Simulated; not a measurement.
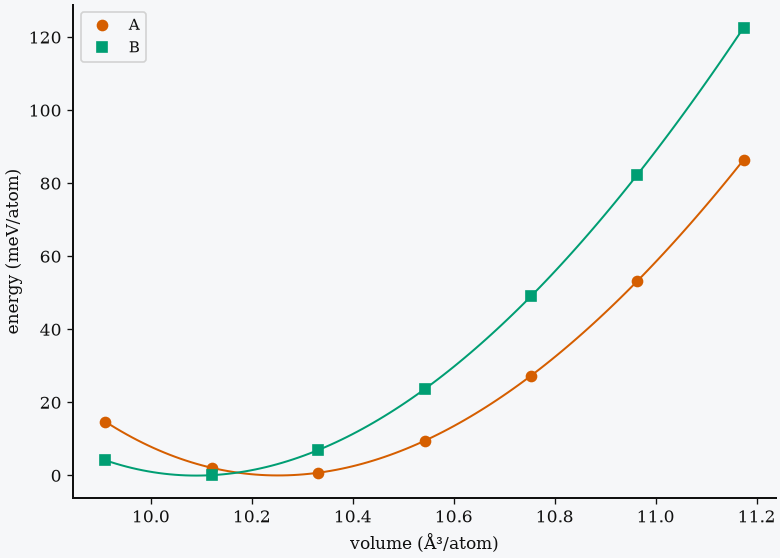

The figure compares two calculations of the energy against volume, each curve from its own zero. The first is for WC, space group Fm-3m (No. 225).

The cell holds 2 atoms.

Computed with an electronic-structure code: all-electron LAPW DFT, no spin polarisation; energies at scaled volumes of the given cell, shape and fractions fixed, counted from the fit's minimum, third-order Birch-Murnaghan fit. Level: PBEsol.

```json
{"setting": "k mesh", "value": "10×10×10"}
{"setting": "occupations", "value": "Fermi–Dirac"}
{"setting": "smearing width", "value": "0.05 eV"}
{"setting": "potentials", "value": "all electron LAPW, scalar relativistic"}
{"setting": "program settings", "value": "basis error eV/atom 0.001"}
```

In the second, the level changes from PBEsol to LDA.

**Which of A and B is the second calculation, and what did the change do?**

B. The equilibrium volume falls from 10.25 to 10.09 Å³/atom (−1.6 %) and the bulk modulus rises from 389 to 404 GPa (+3.9 %).

V0 and the bulk modulus come from third-order Birch–Murnaghan fits.

Wall time of the runs with 2 atoms in the input: PBEsol equation of state, 2.2 min; LDA equation of state, 2.3 min. They ran on one thread of AMD EPYC 7R43 (Zen 3). This isn't a like-for-like benchmark. The hosts were shared with other jobs. The program was a development build.
